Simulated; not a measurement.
The structure in question:

```
CELL_PARAMETERS angstrom
4.88037 0.00000 0.00000
0.00000 4.88037 0.00000
0.00000 0.00000 3.43194
ATOMIC_POSITIONS crystal
Hf 0.00000 0.00000 0.00000
Hf 0.50000 0.50000 0.50000
O 0.19239 0.80761 0.50000
O 0.30761 0.30761 0.00000
O 0.69239 0.69239 0.00000
O 0.80761 0.19239 0.50000
```

> Describe the structure that this file defines.

The structure is one of HfO2. The lattice is primitive tetragonal and the space group P4_2/mnm (No. 136). Type of structure: rutile. In the cell are 2 Hf, 4 O, which makes 2 formula units. Each Hf atom is coordinated by six O in a distorted octahedral arrangement at 2.12 to 2.17 Å. Every O atom has three Hf at 2.12 to 2.17 Å as neighbours. Some metal-metal contacts may not be counted. The bonds build a three-dimensional framework.

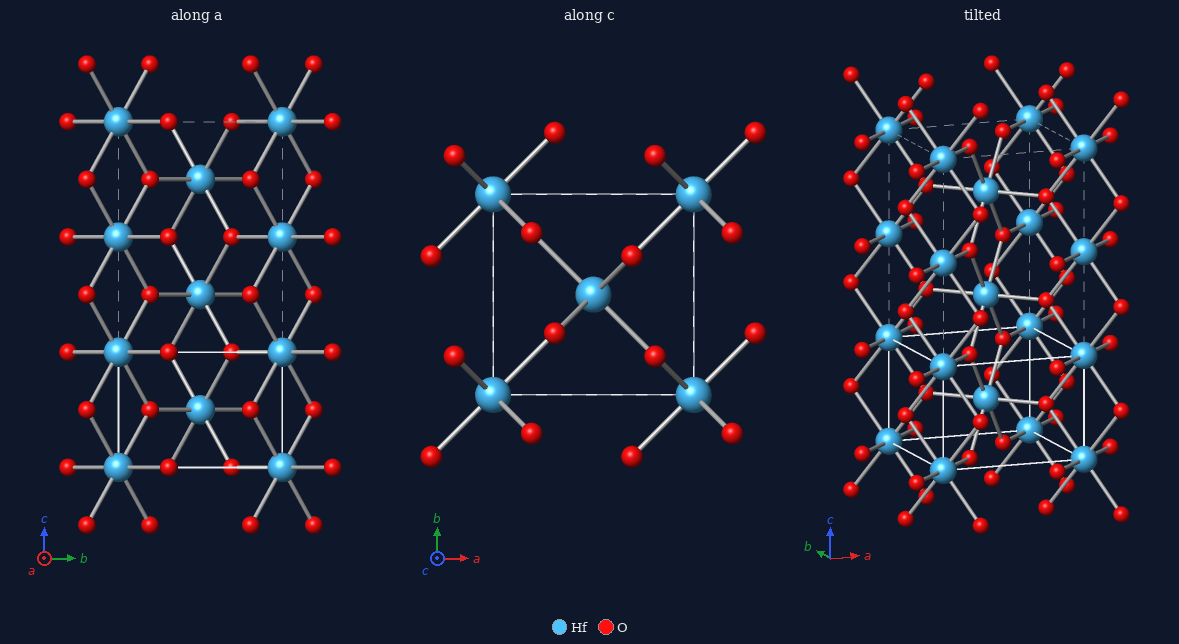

Ball-and-stick model, viewed along the a axis, along the c axis and slightly off an axis. A 1×1×3 array of cells is drawn; the conventional unit cell has the solid edges. A few atoms beyond the faces are included.

It derives from a structure listed in the Materials Project. Earlier steps of the study may have refined or changed the cell and positions. It was run through an electronic-structure code as a DFT input.

At this level of theory the cell isn't at rest (stretched, at -12 GPa), so its distances can differ from those at equilibrium, the more so the softer the solid.

The run behind this (6 atoms in its input, 3 SCF iterations) took 23 s (wall time) on one thread of AMD EPYC 7R43 (Zen 3), with a peak memory of 0.49 GiB. The command was `dft run input.yaml --threads 1 --pin off --max-ram 2560MiB --backend cpu --events-out ev --progress --plain --runs-dir out`. The host was shared, and the program was a development build.
